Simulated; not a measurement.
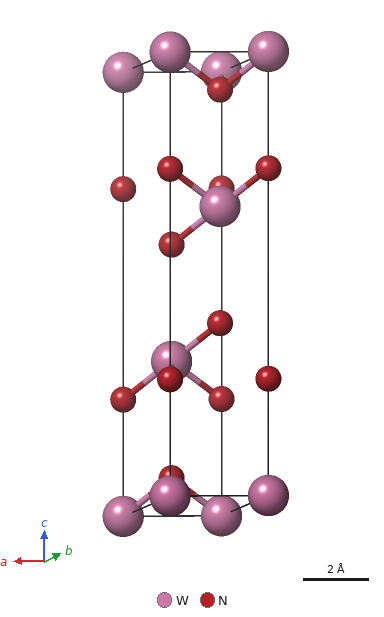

Structure drawing (ball-and-stick), viewed from a general direction. The conventional unit cell is outlined; an atom on or near a face, edge or corner is repeated at each equivalent position.

WN₂, space group R-3m (No. 166), a = 3.06 Å, b = 3.06 Å, c = 14.22 Å, α = 90.00°, β = 90.00°, γ = 120.00°.

Method used: DFT, r2SCAN, plane waves, PAW. It ran with a 500 eV plane-wave basis, k-points about 0.24 Å⁻¹ apart, Fermi-Dirac smearing of 0.02 eV, no spin polarisation.

> Metal or not?

A semiconductor at this level, with a gap of 0.12 eV, indirect; the smallest direct gap is 0.53 eV.

> State the hydrostatic pressure.

The computed pressure is -6.0 GPa (stretched: it would shrink). The stress isn't hydrostatic: its largest component is 9.4 GPa in size.

The structure was taken from a structure as deposited in the Crystallography Open Database. The cell was then strained or its atoms displaced on purpose. It went into a calculation with the program.

At this level of theory the cell isn't at rest (stretched, at -6 GPa), so its distances can differ from those at equilibrium, the more so the softer the solid.

Cost: the r2SCAN single point behind this (3 atoms in its input) took 5.2 s of wall time on 4 threads of Arm Neoverse N1, with a peak memory of 0.48 GiB. The command was `dft run input.yaml --threads 4 --pin off --max-ram 3686MiB --backend cpu --events-out ev --progress --plain --runs-dir out`. The host was shared, so the time is rough. The program was a development build.
